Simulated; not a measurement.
```
Ti Rh
1.0
     2.91330    0.00000    0.00000
     0.00000    2.91330    0.00000
     0.00000    0.00000    3.35000
Ti Rh
1 1
Direct
  0.50000 0.50000 0.50000
  0.00000 0.00000 0.00000
```

Space group P4/mmm; changed on purpose from its base cell (strain -0.025 along x and y, +0.000 along z, atoms carried along); computed pressure about 8 GPa in this cell; computed without spin polarisation.

Theory: DFT r2SCAN, scalar-relativistic, plane waves, PAW.

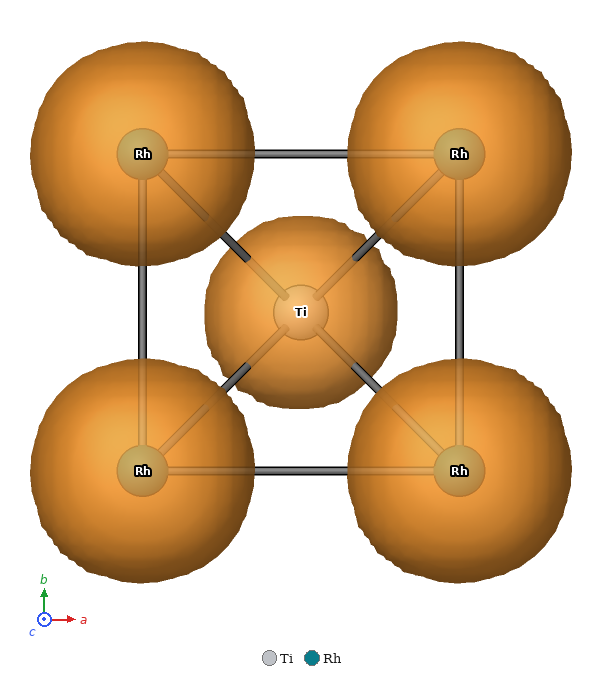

TiRh. Isosurface of the valence pseudo-density at 0.6 e/Å³ (orange), seen along the c axis. Sticks mark near contacts.

Core electrons are frozen (PAW), and the valence fields are smoothed inside the atomic spheres.

### What does this surface tell about the bonding?

At this value the density breaks into separate islands; it holds about 80 % of the electrons treated as valence (semicore included). It bridges none of the near contacts. It is pinched off along the sampled Ti–Rh (2.66 Å), Ti–Ti (2.91 Å) and Rh–Rh (2.91 Å) contacts. On the grid the lowest density along these lines, outside the cores, is 0.3 e/Å³ (Ti–Rh, 2.66 Å), 0.19 e/Å³ (Ti–Ti, 2.91 Å) and 0.3 e/Å³ (Rh–Rh, 2.91 Å).

### Metal or insulator at this level of theory?

It has no gap at the Fermi level in this calculation.

Cost: the r2SCAN single point behind this (2 atoms in its input) took 31 s of wall time on one thread of Arm Neoverse V1, with a peak memory of 0.52 GiB. Command: `dft run input.yaml --threads 1 --pin off --max-ram 2560MiB --backend cpu --events-out ev --progress --plain --runs-dir out`. The host was shared, and the program was a development build.
